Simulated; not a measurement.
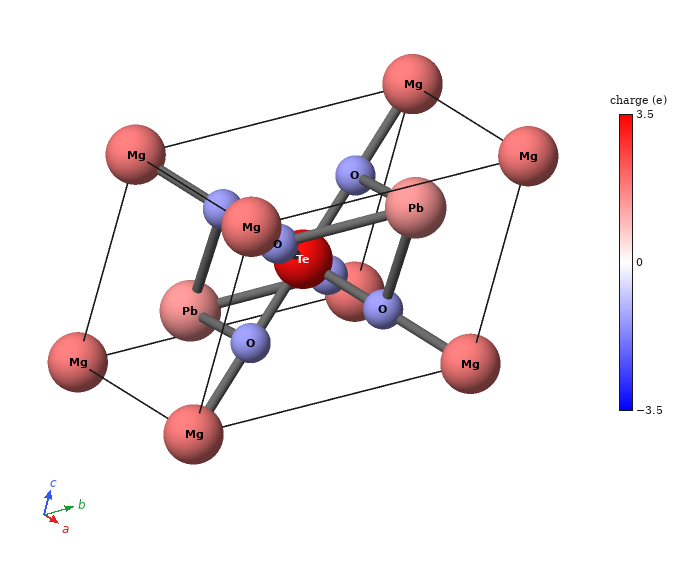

Ball-and-stick drawing of the structure, looking slightly off an axis. The box is the simulation cell; atoms on or close to its faces, edges and corners are drawn wherever they repeat. The atoms of this MgTePb$_{2}$O$_{6}$ cell are coloured by their Bader charge.

Level of theory and settings: DFT, PAW plane waves, PBE, a 420 eV plane-wave basis, a 6×6×6 mesh of k-points, Gaussian smearing of 0.01 eV, no spin polarisation.

### Which atoms are positive and which negative?

Most positive: Te; most negative: O. Charges: about Mg +1.8 e; Te +3.3 e; Pb +1.4 e; O -1.3 e.

This is a structure as deposited in the Crystallography Open Database, scaled to 102.4 % of the listed volume, not relaxed. An electronic-structure calculation with the program was run on it.

The run behind this (10 atoms in its input) took 71 s of wall time on one thread (processor not recorded). The program was a development build.
